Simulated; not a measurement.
**PbF2: geometry relaxation (part 1 of 2)**

PbF2 (P1, 24 atoms in the cell), computed with DFT PBE, scalar-relativistic, plane waves, PAW, no spin polarisation.

The structure derives from a Materials Project entry. It belongs to a series of runs on one base structure; here: the perfect supercell shaken and relaxed.

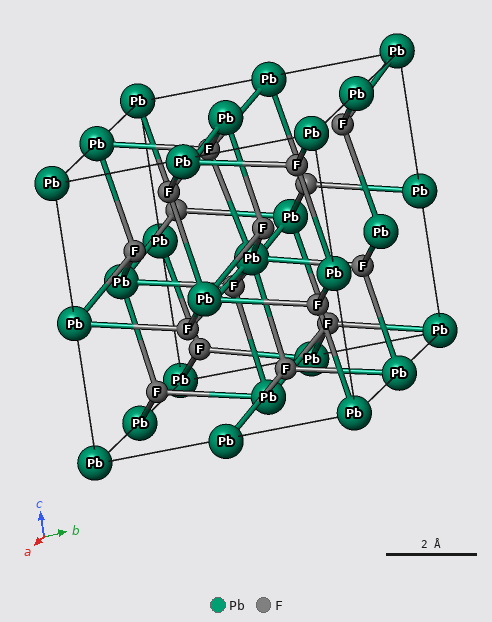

**Figure 1.** The input geometry (ball-and-stick view of the cell of the calculation, set on other vectors, seen slightly off an axis).

Input:
```yaml
crystal:
  lattice:
    - [0.0, 5.9997332285, -5.9997332285]
    - [5.9997332285, 5.9997332285, 0.0]
    - [5.9997332285, 0.0, -5.9997332285]
  atoms:
    - { symbol: Pb, position: [0.500220697, 0.4986467929, -0.0071672512] }
    - { symbol: Pb, position: [0.4965560166, 0.0050083653, 0.000782521] }
    - { symbol: Pb, position: [1.0018925415, 0.498221975, -0.0023671305] }
    - { symbol: Pb, position: [0.9957332641, -0.0065712253, 0.0049971465] }
    - { symbol: Pb, position: [0.5140456539, 0.491009827, 0.4965178234] }
    - { symbol: Pb, position: [0.4995051909, 0.0007779657, 0.4996400466] }
    - { symbol: Pb, position: [0.9969093785, 0.5038788393, 0.5013746583] }
    - { symbol: Pb, position: [1.0088972831, 0.0041182238, 0.4986546239] }
    - { symbol: F, position: [0.1297324165, 0.1233582426, 0.1225959858] }
    - { symbol: F, position: [0.1285014014, 0.6240177248, 0.1272949024] }
    - { symbol: F, position: [0.6230363623, 0.1281816029, 0.1298267618] }
    - { symbol: F, position: [0.6277883026, 0.6207874886, 0.1192457714] }
    - { symbol: F, position: [0.1254044213, 0.1130967579, 0.6286605814] }
    - { symbol: F, position: [0.1255057592, 0.6238941454, 0.6265202678] }
    - { symbol: F, position: [0.6219090066, 0.12724304, 0.6214181386] }
    - { symbol: F, position: [0.620439632, 0.6349437072, 0.628402946] }
    - { symbol: F, position: [0.3718708438, 0.375185369, 0.3780307677] }
    - { symbol: F, position: [0.3816924742, 0.8716661189, 0.3794743281] }
    - { symbol: F, position: [0.8809066344, 0.3721119146, 0.3668202269] }
    - { symbol: F, position: [0.8744728033, 0.8693707139, 0.3771171713] }
    - { symbol: F, position: [0.3704633453, 0.381113437, 0.8734423981] }
    - { symbol: F, position: [0.3810033512, 0.8735028539, 0.8679176506] }
    - { symbol: F, position: [0.8776090264, 0.3617761461, 0.8765160896] }
    - { symbol: F, position: [0.8858544133, 0.8669660685, 0.8707585467] }
basis:
  ecutwfc: 420
  xc_grid: 2
kpoints:
  mp_grid: { grid: [2, 2, 2], shift: [0.0, 0.0, 0.0] }
hamiltonian:
  xc: pbe
scf:
  occupations: { method: gaussian, width: 0.02 }
output:
  forces: true
  stress: false
  eigenvalues: true
relax:
  adjacent_minimum: "off"
  f_tol: 0.03
  max_steps: 25
```

Machine: 8 threads of Arm Neoverse V1, 24 GiB of memory available, shared host.

Command:
```bash
dft run input.yaml --threads 8 --pin off --max-ram 14336MiB --backend cpu --events-out ev --progress --plain --runs-dir out
```

Output:
```
Engine: dft, aarch64-unknown-linux-gnu
Pseudopotentials: kind: paw
Pseudopotential: Pb, paw, valence charge 14, recommended cutoff 420 eV (normal), Pb.paw
Pseudopotential: F, paw, valence charge 7, recommended cutoff 420 eV (normal), F.paw
Functional definition: PBE
  parameter kappa = 0.804
  parameter beta = 0.06672455060314922
  exchange = pbe_x(kappa = kappa, mu = beta*pi^2/3)
  correlation = pbe_c(beta = beta)
Crystal: 24 atoms, lattice volume = 431.942 Å³
Basis set: ecut = 420 eV, 8393 PW (Γ), exchange–correlation on 120×120×120 points (8 copies of the dense FFT grid, shifted against one another)
Bands: 136, of which v1, the nominal top of the filled ones, is band 112 counted from 1 (111 counted from 0)
Symmetry: 1 space group operations
Space group: P1 (ITA 1), of the structure as read, at distance tolerance 7.6e-5 Å
k-points: 8
Non-local potential: Pb, projectors of the file, l = 0: 2, l = 1: 2, l = 2: 2, l = 3: 2
Non-local potential: F, projectors of the file, l = 0: 2, l = 1: 2, l = 2: 1
PAW form: soft (Blöchl's): semilocal exchange-correlation on the pseudo side does not see the compensation charge
PAW one-centre angular grid: Pb, 590 points (default); XC on 64 Gauss nodes
PAW one-centre angular grid: F, 110 points (default); XC on 64 Gauss nodes
Initial density: superposition of atomic densities (neutral atoms: chi_scale 0, normalization atom), corrected by the library's trained network
Initial wavefunctions: pseudopotential atomic-orbital guess
Functional: x = pbe(κ = 0.804, μ = 0.2195149727645171), c = pbe(β = 0.06672455060314922)
SCF iter   1: F=—  HF=-108197.546045 eV  |F-HF|=—  |Δ(HF+E_count)|=         —  Δρ=5.49e-4  dr2=8.20e-4  ethr=1.77e-3  ⟨swp⟩=6.0  Hψ=4068  notcnv=0
preconditioner: auto → Resta (q_TF=auto, 2.445 Å⁻¹)  ε∞=3.8  [insulator: Δε(μ)=4.242 eV  Ē_g=15.855 eV  σ=0.020 eV  W_gap=1.00  n_scr=112 (ndim 8)  ℏωp=26.7 eV  f_vac=0.137  D(μ)=0.00/eV (n_scr^D=0)  ε∞_Penn≈3.8]
SCF iter   2: F=—  HF=-108197.553251 eV  |F-HF|=—  |Δ(HF+E_count)|=   7.21e-3  Δρ=3.76e-4  dr2=2.40e-4  ethr=3.66e-7  ⟨swp⟩=3.2  Hψ=2864  notcnv=0  defer=70
SCF iter   3: F=—  HF=-108197.553633 eV  |F-HF|=—  |Δ(HF+E_count)|=   3.82e-4  Δρ=1.60e-4  dr2=3.68e-5  ethr=1.07e-7  ⟨swp⟩=2.0  Hψ=1847  notcnv=0  defer=70
SCF iter   4: F=—  HF=-108197.553937 eV  |F-HF|=—  |Δ(HF+E_count)|=   3.04e-4  Δρ=4.41e-5  dr2=8.26e-6  ethr=1.00e-8  ⟨swp⟩=7.1  Hψ=5357  notcnv=0
iter 5 did not close the SCF: its close was put off for the readings that it lacked (scf_convergence_deferred on its scf_iter line)
SCF iter   5: F=-108197.553946 eV  HF=-108197.553946 eV  |F-HF|=7.62e-7  |Δ(HF+E_count)|=   8.47e-6  Δρ=1.14e-5  dr2=6.98e-7  ethr=3.69e-9  ⟨swp⟩=2.0  Hψ=1399  notcnv=0
SCF iter   6: F=-108197.553946 eV  HF=-108197.553947 eV  |F-HF|=2.73e-7  |Δ(HF+E_count)|=   1.10e-6  Δρ=1.16e-5  dr2=4.01e-7  ethr=3.12e-10  ⟨swp⟩=4.0  Hψ=3995  notcnv=0
SCF 1 converged in 6 iterations: F = -108197.553946 eV  dr2 = 4.01e-7
  greatest PAW one-centre occupation: 0.984 electrons in one spin orbital (limit 2), on the Pb atom at site 5 (counted from 0), in its partial waves of l = 2
relax step   1: F+E_penalty+E_count = -108197.55394649 eV  Δ(F+E_penalty+E_count) = +0.000e0 eV  max|allowed force component| = 4.417e-1 eV/Å  Δτ_max = 0.0000 Å  (6 SCF iters, dr2 threshold 2.25e-5 eV, accepted)
Initial density: handed on by an earlier stage of this run
Initial wavefunctions: those handed on with the density
iter 1 solved again at ethr=3.69e-4 eV; its pass at ethr=3.10e-3 eV (dr2=8.26e-1 eV) is discarded
SCF iter   1: F=—  HF=-108197.543119 eV  |F-HF|=—  |Δ(HF+E_count)|=         —  Δρ=1.54e-2  dr2=8.39e-1  ethr=3.69e-4  ⟨swp⟩=1.2  Hψ=4567  notcnv=0  defer=37
preconditioner: auto → Resta (q_TF=auto, 2.445 Å⁻¹)  ε∞=3.9  [insulator: Δε(μ)=4.155 eV  Ē_g=15.836 eV  σ=0.020 eV  W_gap=1.00  n_scr=112 (ndim 8)  ℏωp=26.7 eV  f_vac=0.138  D(μ)=0.00/eV (n_scr^D=0)  ε∞_Penn≈3.9]
SCF iter   2: F=—  HF=-108197.339789 eV  |F-HF|=—  |Δ(HF+E_count)|=   2.03e-1  Δρ=6.69e-3  dr2=1.24e-1  ethr=3.69e-4  ⟨swp⟩=2.1  Hψ=1624  notcnv=0  defer=37
SCF iter   3: F=—  HF=-108197.316993 eV  |F-HF|=—  |Δ(HF+E_count)|=   2.28e-2  Δρ=2.62e-3  dr2=1.82e-2  ethr=5.55e-5  ⟨swp⟩=2.1  Hψ=1807  notcnv=0  defer=114
SCF iter   4: F=—  HF=-108197.315285 eV  |F-HF|=—  |Δ(HF+E_count)|=   1.71e-3  Δρ=9.87e-4  dr2=5.05e-3  ethr=8.11e-6  ⟨swp⟩=2.0  Hψ=1894  notcnv=0  defer=133
SCF iter   5: F=—  HF=-108197.315584 eV  |F-HF|=—  |Δ(HF+E_count)|=   2.99e-4  Δρ=3.62e-4  dr2=7.22e-4  ethr=2.25e-6  ⟨swp⟩=2.2  Hψ=1521  notcnv=0  defer=137
SCF iter   6: F=—  HF=-108197.315677 eV  |F-HF|=—  |Δ(HF+E_count)|=   9.27e-5  Δρ=2.01e-4  dr2=1.50e-4  ethr=3.23e-7  ⟨swp⟩=2.0  Hψ=1845  notcnv=0  defer=137
SCF iter   7: F=-108197.315713 eV  HF=-108197.315698 eV  |F-HF|=1.49e-5  |Δ(HF+E_count)|=   2.16e-5  Δρ=4.20e-5  dr2=8.74e-6  ethr=5.44e-9  ⟨swp⟩=8.9  Hψ=5875  notcnv=0
SCF 2 converged in 7 iterations: F = -108197.315713 eV  dr2 = 8.74e-6
  greatest PAW one-centre occupation: 0.984 electrons in one spin orbital (limit 2), on the Pb atom at site 1 (counted from 0), in its partial waves of l = 2
relax step   2: F+E_penalty+E_count = -108197.31571309 eV  Δ(F+E_penalty+E_count) = +2.382e-1 eV  max|allowed force component| = 8.961e-1 eV/Å  Δτ_max = 0.1914 Å  (7 SCF iters, dr2 threshold 1.22e-5 eV, rejected (line search))
SCF iter   1: F=—  HF=-108197.782928 eV  |F-HF|=—  |Δ(HF+E_count)|=         —  Δρ=9.86e-3  dr2=3.34e-1  ethr=1.52e-3  ⟨swp⟩=5.0  Hψ=2559  notcnv=0  defer=76
preconditioner: auto → Resta (q_TF=auto, 2.445 Å⁻¹)  ε∞=3.8  [insulator: Δε(μ)=4.388 eV  Ē_g=15.852 eV  σ=0.020 eV  W_gap=1.00  n_scr=112 (ndim 8)  ℏωp=26.7 eV  f_vac=0.137  D(μ)=0.00/eV (n_scr^D=0)  ε∞_Penn≈3.8]
SCF iter   2: F=—  HF=-108197.701025 eV  |F-HF|=—  |Δ(HF+E_count)|=   8.19e-2  Δρ=4.40e-3  dr2=5.09e-2  ethr=1.49e-4  ⟨swp⟩=2.2  Hψ=2015  notcnv=0  defer=135
SCF iter   3: F=—  HF=-108197.691483 eV  |F-HF|=—  |Δ(HF+E_count)|=   9.54e-3  Δρ=1.21e-3  dr2=5.04e-3  ethr=2.27e-5  ⟨swp⟩=2.4  Hψ=1729  notcnv=0  defer=135
SCF iter   4: F=—  HF=-108197.691517 eV  |F-HF|=—  |Δ(HF+E_count)|=   3.37e-5  Δρ=7.58e-4  dr2=2.03e-3  ethr=2.25e-6  ⟨swp⟩=2.0  Hψ=1905  notcnv=0  defer=135
SCF iter   5: F=—  HF=-108197.691301 eV  |F-HF|=—  |Δ(HF+E_count)|=   2.16e-4  Δρ=1.54e-4  dr2=1.18e-4  ethr=9.05e-7  ⟨swp⟩=2.0  Hψ=1815  notcnv=0  defer=135
SCF iter   6: F=—  HF=-108197.691374 eV  |F-HF|=—  |Δ(HF+E_count)|=   7.25e-5  Δρ=1.34e-4  dr2=5.21e-5  ethr=5.26e-8  ⟨swp⟩=2.0  Hψ=1848  notcnv=0  defer=135
SCF iter   7: F=—  HF=-108197.691642 eV  |F-HF|=—  |Δ(HF+E_count)|=   2.68e-4  Δρ=2.98e-5  dr2=3.86e-6  ethr=2.32e-8  ⟨swp⟩=2.1  Hψ=1911  notcnv=0  defer=135
SCF iter   8: F=—  HF=-108197.691648 eV  |F-HF|=—  |Δ(HF+E_count)|=   5.79e-6  Δρ=8.26e-6  dr2=3.57e-7  ethr=1.72e-9  ⟨swp⟩=2.0  Hψ=1401  notcnv=0  defer=135
SCF iter   9: F=—  HF=-108197.691648 eV  |F-HF|=—  |Δ(HF+E_count)|=   6.19e-7  Δρ=7.91e-6  dr2=1.82e-7  ethr=4.46e-11  ⟨swp⟩=10.5  Hψ=4962  notcnv=0
SCF iter  10: F=-108197.691648 eV  HF=-108197.691648 eV  |F-HF|=1.01e-8  |Δ(HF+E_count)|=   1.82e-8  Δρ=1.95e-6  dr2=1.39e-8  ethr=4.46e-11  ⟨swp⟩=4.5  Hψ=3497  notcnv=0
SCF 3 converged in 10 iterations: F = -108197.691648 eV  dr2 = 1.39e-8
  greatest PAW one-centre occupation: 0.984 electrons in one spin orbital (limit 2), on the Pb atom at site 4 (counted from 0), in its partial waves of l = 2
relax step   3: F+E_penalty+E_count = -108197.69164844 eV  Δ(F+E_penalty+E_count) = -1.377e-1 eV  max|allowed force component| = 1.976e-2 eV/Å  Δτ_max = 0.0957 Å  (10 SCF iters, accepted)
```

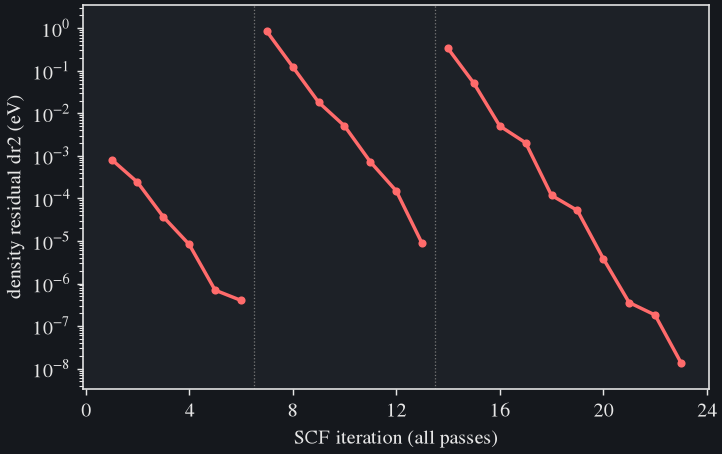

**Figure 2.** Convergence of the self-consistent field: density residual dr2 against the SCF iteration. The dotted lines part the SCF passes of the relaxation: geometry steps, rejected trials and re-solves on a re-selected basis. The passes take 6, 7 and 10 iterations.

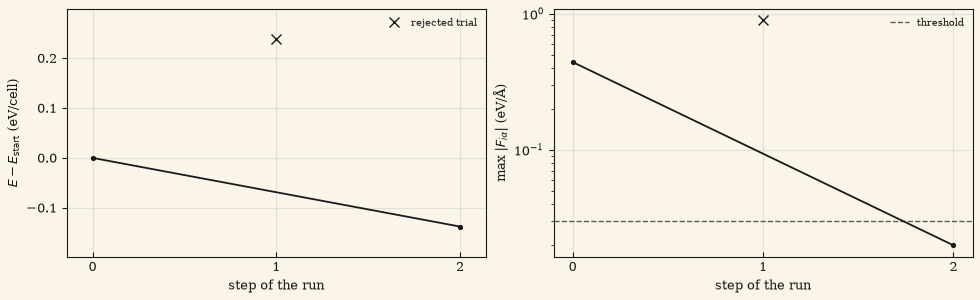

**Figure 3.** Progress of the relaxation, step by step (the first geometry is step 0 here and step 1 in the log).

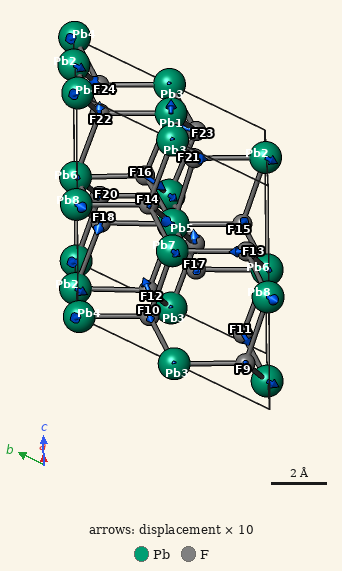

**Figure 4.** The starting structure with the displacements as blue arrows, magnified 10 times (ball-and-stick view of the cell of the calculation, seen at an oblique angle). The atom that moves furthest is F16 (0.096 Å). Largest moves by element: F 0.096 Å, Pb 0.085 Å. The cell doesn't change. Among the contacts that change: Pb8–F13 2.464 → 2.577 Å, Pb7–F13 2.708 → 2.609 Å, Pb2–F24 2.698 → 2.608 Å, Pb8–F20 2.708 → 2.619 Å. Among the angles that change: Pb5–F16–Pb7 105.0° → 109.4°, Pb1–F16–Pb6 113.1° → 109.6°, Pb2–F24–Pb4 105.9° → 109.4°. The space group, which depends on the tolerance, stays P1 (No. 1). After 2 geometry steps the energy has fallen by 0.138 eV per cell of the calculation. Largest force component: 0.44 eV/Å at the start, 0.02 eV/Å at the end. The line search rejected the trial step at point 1 (counted from 0) and went back. (Atoms are counted from 1 in the order of the input.)

```
SCF converged after 10 iterations
Free energy (F): -108197.691648 eV
Harris-Foulkes:  -108197.691648 eV  (|F-HF|=1.01e-8)
Internal energy: -108197.691648 eV  (E = F + TS)
E sigma→0 (E₀):  -108197.691648 eV
Fermi energy:    6.691872 eV
--- Per-component energies (eV) ---
  E_band       = -1074.068178
  E_kinetic    = 5579.028435
  E_local      = -18349.508266  (includes V_loc(G=0)·N_el)
  E_nonlocal   = 3974.942771
  E_hartree    = 7045.810336
  E_xc         = -3051.376366
  E_vxc        = -2702.620086  (∫ρ·V_xc dr)
  E_paw        = -86413.107818  (= ΣΔE_a)
  E_vpaw       = -3667.560620  (= ΣTr[D̂ρ^β])
  E_aug_tail   = 0.032965  (compensation charges beyond the density's cutoff)
  E_ewald      = -16983.513705
  E_smearing   = -0.000000  (= −TS)
  E_closure    = 0.000000  (closes the sum)
  Σ components = -108197.691648   (vs F -108197.691648, Δ=0.00e0)
--- Forces (eV/Å), atoms counted from 1 ---
  atom   1  Pb    -0.00803642    -0.00409802     0.00050650
  atom   2  Pb     0.00598539     0.01365934    -0.00319611
  atom   3  Pb     0.00248983    -0.00222653    -0.01310649
  atom   4  Pb    -0.00493726     0.00420516     0.00502931
  atom   5  Pb     0.01294054     0.00713739    -0.01300581
  atom   6  Pb     0.00009655    -0.00070841     0.00545195
  atom   7  Pb    -0.01094836    -0.01975802     0.00529518
  atom   8  Pb    -0.00271041    -0.00212765     0.01426122
  atom   9  F      0.00830197    -0.00547855     0.00680694
  atom  10  F      0.00186914     0.00705149     0.00452723
  atom  11  F      0.00640453    -0.00163771    -0.00231854
  atom  12  F     -0.00603852    -0.00290511     0.00026737
  atom  13  F      0.00565817     0.00556524    -0.00772362
  atom  14  F      0.00378092     0.00323517    -0.00342489
  atom  15  F     -0.01180136    -0.00819809     0.00376171
  atom  16  F      0.00323693     0.00151414     0.00228517
  atom  17  F     -0.00903487    -0.00228896     0.00041324
  atom  18  F      0.00312107    -0.00122826    -0.00923308
  atom  19  F     -0.00217551     0.00463936     0.00148893
  atom  20  F      0.00572434     0.00790522    -0.00168566
  atom  21  F      0.00580298    -0.00205020     0.00378949
  atom  22  F     -0.00678299    -0.00270529     0.00367890
  atom  23  F      0.00007464     0.00185152    -0.00359847
  atom  24  F     -0.00302606    -0.00135896    -0.00026834
  max |Σ_I F_I| component: 5.70e-6 eV/Å
--- Band table (eV; the first three rows and the last of 8) ---
  k-point 0: bands = ["-16.3346", "-16.0880", "-16.0865", "-16.0851", "-16.0760", "-16.0756", "-16.0749", "-16.0733", "-16.0133", "-16.0128", "-16.0121", "-16.0114", "-15.9863", "-15.9859", "-15.9852", "-15.7779", "-9.9296", "-9.9296", "-9.9294", "-9.9201", "-9.9194", "-9.9193", "-9.9191", "-9.9178", "-9.9175", "-9.9170", "-9.9166", "-9.9157", "-9.9149", "-9.9138", "-9.8863", "-9.8859", "-9.8668", "-9.8651", "-9.8641", "-9.8623", "-9.8616", "-9.8610", "-9.8606", "-9.8596", "-9.8588", "-9.8587", "-9.8578", "-9.8571", "-9.8563", "-9.8546", "-9.8545", "-9.8528", "-9.8520", "-9.7517", "-9.7505", "-9.7502", "-9.7490", "-9.7305", "-9.7305", "-9.7304", "-1.7195", "-1.7192", "-1.7190", "-1.2685", "-1.2670", "-1.2668", "-1.2655", "-0.1473", "1.2185", "1.2187", "1.2193", "1.2195", "1.2199", "1.2204", "1.7258", "1.7260", "1.7260", "1.7261", "2.0492", "2.0497", "2.0502", "2.0509", "2.0511", "2.0524", "2.0535", "2.0536", "2.2297", "2.2300", "2.2303", "2.5453", "2.5459", "2.5461", "2.5463", "2.5469", "2.5472", "2.5474", "2.5481", "2.7154", "2.7159", "2.7163", "3.1098", "3.1101", "3.1106", "3.1109", "3.1109", "3.1113", "3.1180", "3.1190", "3.1192", "4.3342", "4.3383", "4.3426", "4.4652", "4.4680", "4.4689", "4.4718", "8.9013", "8.9013", "8.9014", "9.5036", "9.5074", "9.5087", "9.5121", "11.2137", "11.2144", "11.2156", "12.0250", "12.0268", "12.0288", "12.0307", "12.0331", "12.0336", "12.0361", "12.0372", "12.2398", "12.2412", "12.2431", "12.2434", "12.2457", "12.2463"]
```

The PBE relaxation behind this (24 atoms in its input) needed 16 s on 8 threads of Arm Neoverse V1. The machine was shared with other jobs. The program was a development build.
